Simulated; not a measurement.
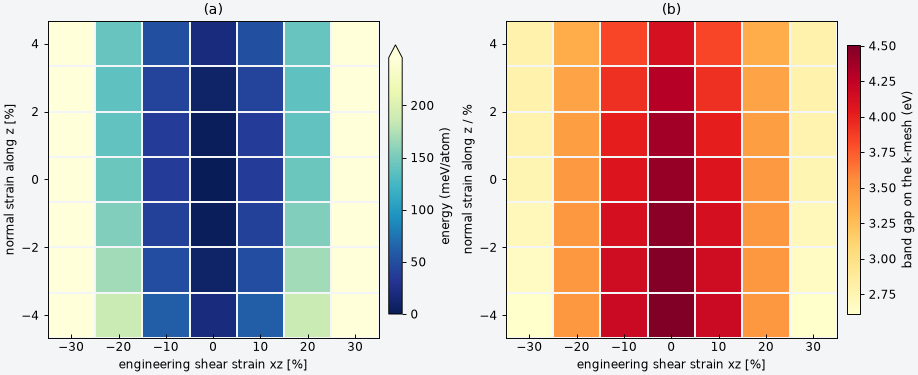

AlN (P6_3mc, No. 186; 4 atoms in the cell). 
- The energy is mapped over two homogeneous strains (x along [1 0 0], y along [1 2 0], z along [0 0 1] of the conventional cell).
- The first coordinate is: engineering shear strain xz; the second: normal strain along z.
- Relaxed at each point: the atoms inside the fixed cell.
- Grid: 7 × 7 points; 28 points were computed and 21 follow by symmetry.
- Points are written as (first, second).
- All energies are given in meV/atom relative to the lowest grid point.
- The calculation used DFT LDA, scalar-relativistic, plane waves, PAW. Settings: cutoff 520 eV, k-mesh 9×9×6 in the order of the run's cell vectors, gaussian smearing 0.05 eV, no spin polarisation.

Panel (a) is the energy; panel (b) is the computed band gap on the k-mesh, in eV.

The picture shows one coloured cell a grid point, one colour for all values above the top of the scale.

Q: How does the band gap on the k-mesh vary over the map, and what is it at the lowest grid point?

A: It runs from 2.61 eV at (−30 %, −4.00 %) to 4.51 eV at (0 %, −4.00 %). At the lowest grid point, (0 %, 0.00 %), it is 4.42 eV.

PAW datasets: the set soft_1.

Cost: the run behind this (4 atoms in its input) took 13 min on one thread of Intel Xeon Platinum 8259CL (Skylake/Cascade Lake). The command was `dft run input.yaml --threads 1 --pin off --max-ram 2048MiB --backend cpu --events-out ev --progress --plain --runs-dir out`. The host was shared with other jobs. The program was a development build.
